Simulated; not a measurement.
Single-point calculation of Si

- system: Si (P1, 8 atoms in the cell)
- method: DFT r2SCAN, scalar-relativistic, plane waves, PAW, no spin polarisation

The structure derives from a Materials Project entry. It belongs to a series of runs on one base structure; here: cell sheared at random, sigma 0.1, atoms nudged by 0.01 A. Figures and captions count atoms from 1; the log counts them from 0 in places.

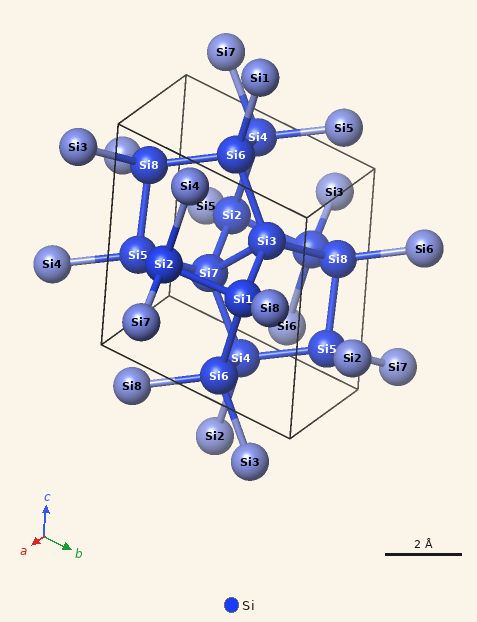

Fig. 1: The input geometry (ball-and-stick view of the cell of the calculation, seen slightly off an axis; neighbours outside the cell are drawn fainter; atoms are numbered from 1 in the order of the input). An atom can appear more than once, as a periodic image. Near neighbours in the periodic cell (some may lie outside the picture): Si has 4 Si at 2.23 to 2.58 Å.

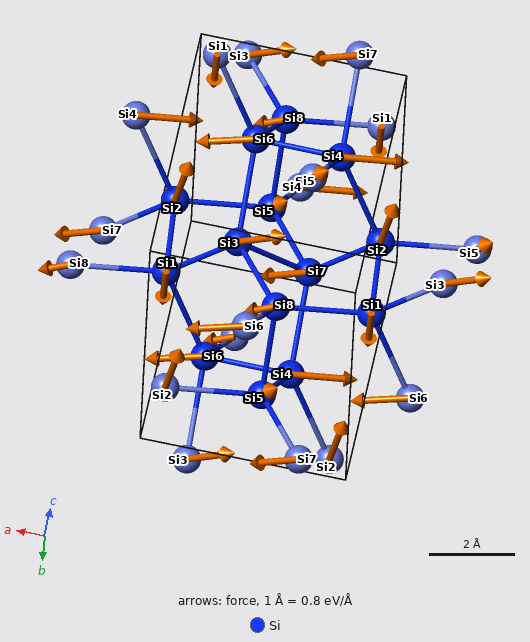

Fig. 2: Forces on the atoms as orange arrows (ball-and-stick view of the cell of the calculation, seen at an oblique angle; neighbours outside the cell are drawn fainter; atoms are numbered from 1 in the order of the input). The largest act on Si4 (1.30 eV/Å); Si2 (1.22 eV/Å); Si3, Si7 (1.17 eV/Å); Si6 (1.16 eV/Å), among others. The geometry is not a stationary point of this energy.

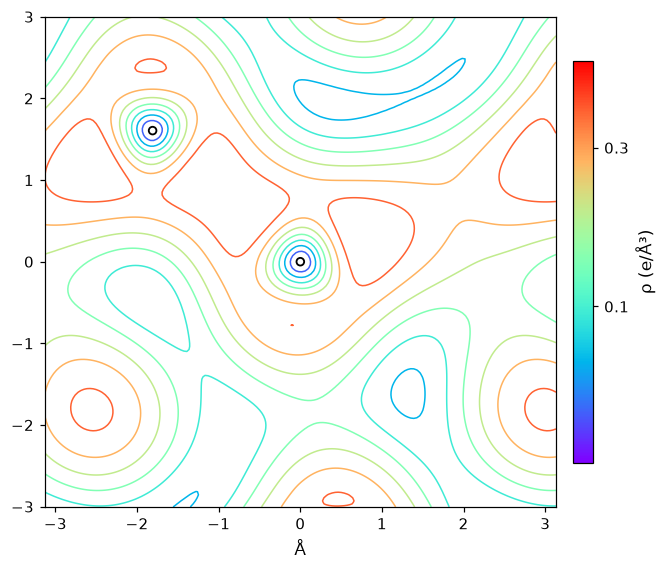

Fig. 3: Valence electron density on the (010) plane of the conventional cell. Circles mark the nuclei in the plane (Si). Si–Si (2.42 Å): ρ is about 0.52 e/Å³ halfway, a local maximum along the line. Away from the nuclei the density in this plane falls to 0.06 e/Å³ at its lowest. The plotted fields are those of the smooth pseudo-waves, so they aren't physical inside the PAW spheres.

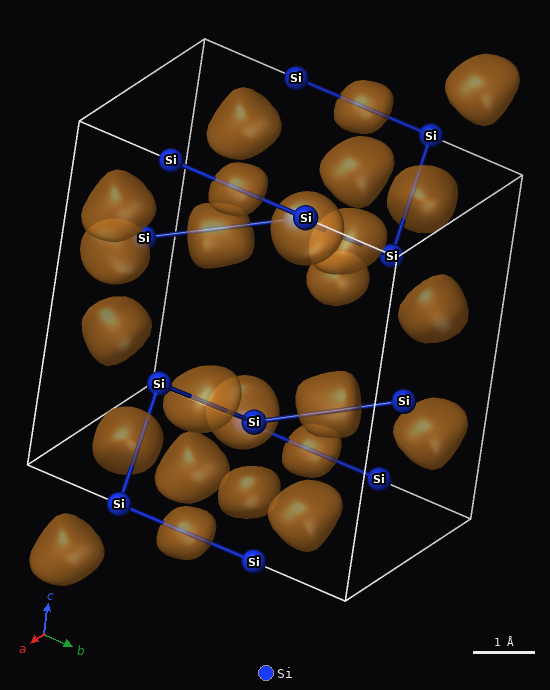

Fig. 4: Isosurface of the ELF at 0.85 (orange), seen slightly off an axis. Core shells and regions of very low density are left out. Sticks mark near contacts. The outline is the cell set on symmetry axes. Along the contacts the grid gives the following. Si–Si (2.29 Å): the ELF peaks at about 0.95 between the atoms (localised, shared-pair bonding).

These pictures come from the run below.

Input file
```yaml
crystal:
  lattice:
    - [4.6691238954, 2.3837480225, 1.858461324]
    - [-4.8040922357, 2.7631888927, 1.6484865547]
    - [0.2611212627, -5.4703755055, 2.2196954045]
  atoms:
    - { symbol: Si, position: [0.0160241552, 0.7125368093, 0.5159599753] }
    - { symbol: Si, position: [0.9841278268, 0.2829022686, 0.4809297223] }
    - { symbol: Si, position: [0.714514292, 0.7112746514, 0.7097490966] }
    - { symbol: Si, position: [0.2905698969, 0.4866363084, 0.9885569219] }
    - { symbol: Si, position: [0.4802383474, 0.983415969, 0.2854522213] }
    - { symbol: Si, position: [0.7131662859, 0.5189557823, 0.0179890247] }
    - { symbol: Si, position: [0.285849975, 0.2888776514, 0.288981737] }
    - { symbol: Si, position: [0.5155092207, 0.0154005596, 0.7123813009] }
basis:
  ecutwfc: 500
kpoints:
  mp_grid: { grid: [6, 6, 6] }
hamiltonian:
  xc: r2scan
scf:
  occupations: { method: gaussian, width: 0.15 }
output:
  forces: true
  stress: true
  eigenvalues: true
  write_density: true
  write_potential: true
  elf: true
  volumetric_format: npy
```

Run as:
```bash
dft run input.yaml --threads 2 --pin off --max-ram 5120MiB --backend cpu --events-out ev --progress --plain --runs-dir out
```

The program's output
```
Engine: dft, aarch64-unknown-linux-gnu
Pseudopotentials: kind: paw
Pseudopotential: Si, paw, valence charge 4, recommended cutoff 500 eV (meta_gga), Si.paw
Functional definition: r2SCAN
  parameter k0 = 0.174
  parameter k1 = 0.065
  parameter a1 = 4.9479
  exchange = r2scan_x(k0 = k0, k1 = k1, a1 = a1)
  correlation = r2scan_c
Crystal: 8 atoms, lattice volume = 144.688 Å³
Basis set: ecut = 500 eV, 3685 PW (Γ), exchange–correlation on 180×180×180 points (64 copies of the dense FFT grid, shifted against one another)
Bands: 24, of which v1, the nominal top of the filled ones, is band 16 counted from 1 (15 counted from 0)
Symmetry: 1 space group operations
Space group: P1 (ITA 1), of the structure as read, at distance tolerance 5.2e-5 Å
k-points: 112 of 216 (time reversal used)
Non-local potential: Si, projectors of the file, l = 0: 2, l = 1: 2, l = 2: 2
PAW form: soft (Blöchl's): semilocal exchange-correlation on the pseudo side does not see the compensation charge
PAW frozen core: Si, regenerated for the run's functional (the file was generated under x = pbe(κ = 0.804, μ = 0.2195149727645171), c = pbe(β = 0.06672455060314922))
PAW one-centre angular grid: Si, 302 points (default); XC on 160 Gauss nodes
Initial density: superposition of atomic densities (neutral atoms: chi_scale 0, normalization atom), corrected by the library's trained network
Initial wavefunctions: pseudopotential atomic-orbital guess
Functional: x = r2scan, c = r2scan; τ floored in thin density (d = 2e-4 eV/Å³)
SCF iter   1: F=—  HF=-5109.922968 eV  |F-HF|=—  |Δ(HF+E_count)|=         —  Δρ=5.41e-3  dr2=3.64e-2  dr2_τ=5.20e-2  ethr=1.77e-3  ⟨swp⟩=7.0  Hψ=15843  notcnv=0
preconditioner: auto → Kerker (q_TF=auto, 2.122 Å⁻¹)  [metal: Δε(μ)=0.023 eV  Ē_g=8.265 eV  σ=0.150 eV  W_gap=0.08  n_scr=18 (ndim 8)  ℏωp=17.5 eV  f_vac=0.000  D(μ)=0.69/eV (n_scr^D=0)]
SCF iter   2: F=—  HF=-5110.013603 eV  |F-HF|=—  |Δ(HF+E_count)|=   9.06e-2  Δρ=3.69e-3  dr2=1.71e-2  dr2_τ=5.07e-5  ethr=1.14e-4  ⟨swp⟩=2.0  Hψ=5387  notcnv=0  defer=1
SCF iter   3: F=—  HF=-5110.013483 eV  |F-HF|=—  |Δ(HF+E_count)|=   1.20e-4  Δρ=6.26e-4  dr2=4.62e-4  dr2_τ=1.31e-5  ethr=5.33e-5  ⟨swp⟩=2.6  Hψ=4261  notcnv=0  defer=1
SCF iter   4: F=—  HF=-5110.013784 eV  |F-HF|=—  |Δ(HF+E_count)|=   3.00e-4  Δρ=2.22e-4  dr2=6.02e-5  dr2_τ=3.87e-7  ethr=1.44e-6  ⟨swp⟩=2.9  Hψ=4460  notcnv=0  defer=1
SCF iter   5: F=—  HF=-5110.013858 eV  |F-HF|=—  |Δ(HF+E_count)|=   7.43e-5  Δρ=3.21e-5  dr2=2.01e-6  dr2_τ=1.39e-8  ethr=1.88e-7  ⟨swp⟩=2.0  Hψ=4137  notcnv=0  defer=1
SCF iter   6: F=-5110.013859 eV  HF=-5110.013859 eV  |F-HF|=2.73e-8  |Δ(HF+E_count)|=   1.37e-6  Δρ=5.74e-6  dr2=8.54e-8  dr2_τ=7.53e-10  ethr=3.13e-10  ⟨swp⟩=12.3  Hψ=21600  notcnv=0
SCF 1 converged in 6 iterations: F = -5110.013859 eV  dr2 = 8.54e-8
  greatest PAW one-centre occupation: 0.657 electrons in one spin orbital (limit 2), on the Si atom at site 1 (counted from 0), in its partial waves of l = 0
SCF converged after 6 iterations
Free energy (F): -5110.013859 eV
Harris-Foulkes:  -5110.013859 eV  (|F-HF|=2.73e-8)
Internal energy: -5110.006207 eV  (E = F + TS)
E sigma→0 (E₀):  -5110.010033 eV
Entropy (-TS):   -0.007652 eV (-0.957 meV/atom)
Fermi energy:    7.503653 eV
--- Per-component energies (eV) ---
  E_band       = 63.129421
  E_kinetic    = 325.690310
  E_local      = -144.828509  (includes V_loc(G=0)·N_el)
  E_nonlocal   = 200.207972
  E_hartree    = 42.648043
  E_xc         = -413.265889
  E_vxc        = -399.687600  (∫ρ·V_xc dr)
  E_paw        = -4155.307256  (= ΣΔE_a)
  E_vpaw       = -19.179731  (= ΣTr[D̂ρ^β])
  E_aug_tail   = 0.000036  (compensation charges beyond the density's cutoff)
  E_vtau       = 15.632575  (kinetic-family band-sum trace: ∫τ·v_τ [+ j·A + Jᵃ·Aᵃ] dr)
  E_ewald      = -964.539452
  E_core_change = -0.611464  (= ΣΔE_core)
  E_smearing   = -0.007652  (= −TS)
  E_closure    = 0.000000  (closes the sum)
  Σ components = -5110.013859   (vs F -5110.013859, Δ=0.00e0)
--- Forces (eV/Å), atoms counted from 1 ---
  atom   1  Si     0.23157268     0.74547417    -0.62409285
  atom   2  Si    -0.39654936    -0.97841871     0.61180539
  atom   3  Si    -0.88016561    -0.75517658    -0.12010228
  atom   4  Si    -0.54699209    -0.53522192    -1.04479224
  atom   5  Si    -0.39147915    -0.38604400     0.13945236
  atom   6  Si     0.65742339     0.69140469     0.65422662
  atom   7  Si     0.89702603     0.73416432     0.14828882
  atom   8  Si     0.42916482     0.48381982     0.23521140
  max |Σ_I F_I| component: 2.76e-6 eV/Å
--- Stress (GPa, compression-positive) ---
        2.657739       9.457804      -1.583909
        9.457804       3.567216       9.221936
       -1.583910       9.221936       0.311250
  P = ⅓ Tr σ = 2.1787 GPa (21.787 kbar)
--- Band table (eV; the first three rows and the last of 112) ---
  k-point 0: bands = ["-5.8530", "-1.4154", "-1.2478", "-0.6461", "0.0919", "0.6682", "0.7731", "0.9972", "2.5032", "2.5927", "3.0900", "3.3183", "3.5500", "5.3004", "6.2217", "7.4537", "8.3227", "9.9147", "10.9194", "11.3981", "11.7749", "11.8396", "12.6197", "12.8253"]
  k-point 1: bands = ["-5.7010", "-2.1548", "-1.2224", "-0.6869", "-0.2803", "0.5767", "1.0708", "1.5122", "2.3075", "2.8488", "3.5960", "3.9687", "4.1051", "4.9424", "5.6319", "7.3122", "9.0356", "9.6882", "10.4317", "10.8249", "11.0998", "11.6539", "12.1275", "12.7964"]
  k-point 2: bands = ["-5.2680", "-3.2523", "-1.2923", "-0.9614", "-0.5400", "0.4076", "1.4109", "2.1900", "2.4284", "3.5587", "3.8795", "4.8436", "5.0474", "5.1608", "5.5399", "6.8530", "7.9448", "8.9749", "9.5936", "10.7785", "11.0150", "11.2118", "11.6872", "11.8632"]
  k-point 111: bands = ["-3.6841", "-3.1341", "-3.0569", "-2.0313", "-1.7106", "-1.3179", "3.1470", "3.8918", "3.9447", "4.3038", "4.4243", "4.7281", "5.0936", "5.6259", "7.2456", "7.9115", "8.5806", "9.5278", "9.9616", "10.1483", "10.4020", "10.8680", "10.9802", "11.1302"]
```

Results in brief

```json
{"quantity": "outcome", "value": "converged"}
{"quantity": "space group (tolerance 0.01 Å)", "value": "P1 (1)"}
{"quantity": "electrons treated", "value": "32"}
{"quantity": "free energy", "value": "−5110.0139 eV"}
{"quantity": "Fermi energy", "value": "7.504 eV"}
{"quantity": "gap on the k-point mesh", "value": "none (metallic)"}
{"quantity": "pressure", "value": "2.18 GPa"}
{"quantity": "largest force (length of the vector)", "value": "1.295 eV/Å"}
{"quantity": "hardware", "value": "2 threads of Arm Neoverse V1, 24 GiB of memory available, shared host"}
{"quantity": "wall time", "value": "50 s (CPU time 99 s)"}
{"quantity": "peak memory", "value": "0.9 GiB"}
```
